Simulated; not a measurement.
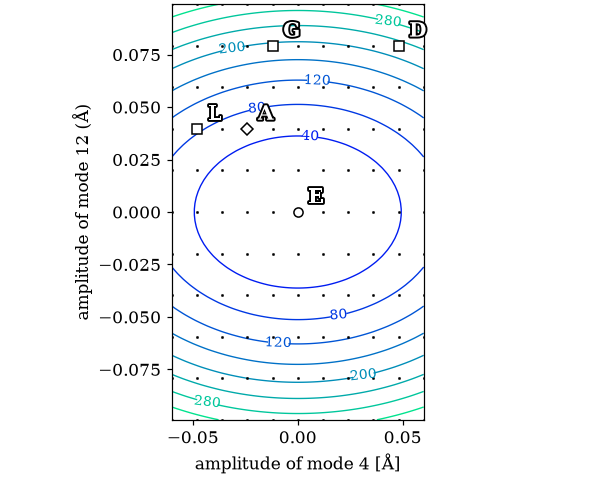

SiC (F-43m, No. 216; 4 atoms in the cell). 
- The energy is mapped over two normal modes frozen in (zone-centre modes of the 4-atom cell of this scan, which folds in the wave vector (0, 1/2, 1/2) of the primitive cell).
- First axis: amplitude of mode 4 (365 cm⁻¹), largest displacement. Second axis: amplitude of mode 12 (830 cm⁻¹), largest displacement.
- Nothing is relaxed (the cell and all other modes fixed).
- The scan uses an 11 × 11 grid; 36 points were computed and 85 follow by symmetry.
- Points are written as (first, second).
- All energies are given in meV per cell relative to the lowest grid point.
- Computed with DFT LDA, scalar-relativistic, plane waves, PAW. Settings: cutoff 520 eV, k-mesh 10×10×6 in the order of the run's cell vectors, gaussian smearing 0.05 eV, no spin polarisation.

The picture shows contour lines labelled in meV, dots at the grid points, lettered points. Between grid points the surface is interpolated.

What kind of point is each of A, D, E, G, L: minimum, saddle, maximum or slope?

Answer. A: on a slope; D: on a slope; E: minimum; G: on a slope; L: on a slope. (In these two coordinates alone; a stationary point may lie a little off the grid point.)

Rank the lettered points by energy, lowest first.

Answer. E (0 meV), A (57 meV), L (85 meV), G (193 meV), D (228 meV).

PAW datasets: the set soft_1.

Time and hardware: the run behind this (4 atoms in its input) took 2.3 min (wall time) on one thread of AMD EPYC 9R45 (Zen 5). Command: `dft run input.yaml --threads 1 --pin off --max-ram 2048MiB --backend cpu --events-out ev --progress --plain --runs-dir out`. The host was shared, so the time is rough. The program was a development build.
